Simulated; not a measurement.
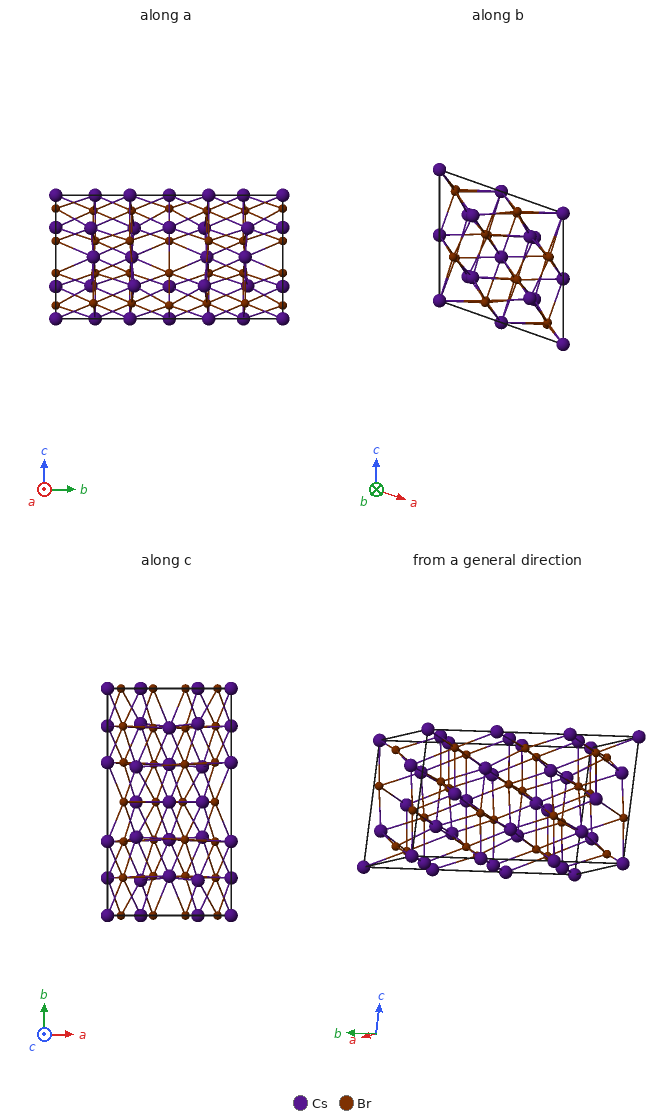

The image is a ball-and-stick drawing of a crystal, viewed along the a axis, along the b axis, along the c axis and from a general direction. Lines trace the edges of the conventional unit cell.

Treated as bonds: Br–Cs up to 4.66 Å (cut-off distances).

The composition is Cs11Br12.

### Describe the environment of the Cs atoms.

Each Cs has eight Br in a distorted cubic arrangement.

### What is the topology of the bonding, in broad terms?

The bonds build a three-dimensional framework.

It derives from a structure as deposited in the Crystallography Open Database. Later steps of the study changed the cell or its atoms. It went into a calculation with the program.

The PBE path search behind this (23 atoms in its input) took 3.4 min on 4 threads of Arm Neoverse V2, with a peak memory of 4.7 GiB. The host was shared, so the time is rough. The program was a development build.
